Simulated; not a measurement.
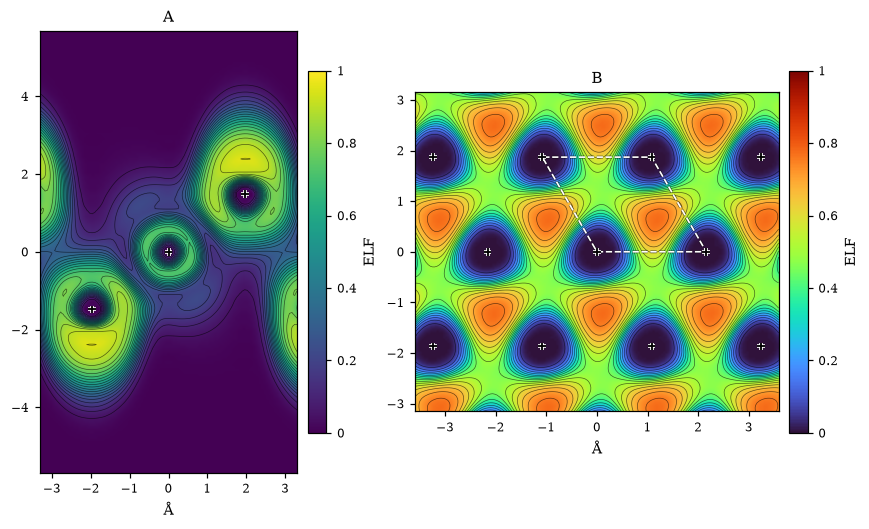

The electron localisation function of 2 systems, each on a plane through atoms (crosses mark nuclei in the plane).

All numbers below come from DFT PBE+D3(BJ), scalar-relativistic, plane waves, PAW.

System 1: WS2 (slab), the (110) plane of the calculation cell, a cut from vacuum to vacuum. Not relaxed (largest force component 0.4 eV/Å).

System 2: Be, the (010) plane of the conventional cell. Space group P2₁/m; changed on purpose from its base cell (mode 4 frozen in at -0.104 Å, equal normal strain along x, y and z -0.0250); not relaxed (largest force 0.9 eV/Å); computed pressure about 13 GPa in this cell.

```xyz
2
Lattice="-2.1588 0.0000 0.0000 0.0000 0.0000 3.4126 1.0794 1.8696 0.0000" Properties=species:S:1:pos:R:3 pbc="T T T"
Be   -0.1016    1.2464    0.8532
Be   -0.9778    0.6232    2.5595
```

Match each panel to its system.

Answer. Panel A is system 1, WS2: the plane holds W and S. W–S (2.47 Å): the ELF peaks at about 0.85 in the valence shell of S, 0.8 Å from its nucleus, and is about 0.45 at the midpoint. Panel B is system 2, Be: the plane holds Be.

Cost: of two timed runs behind this (PBE+D3(BJ) single point; inputs of 2 to 3 atoms), the shorter took 11 s of wall time and the longer 21 s, on one thread of Arm Neoverse V1 or Arm Neoverse V2. The hosts were shared with other jobs. The program was a development build.
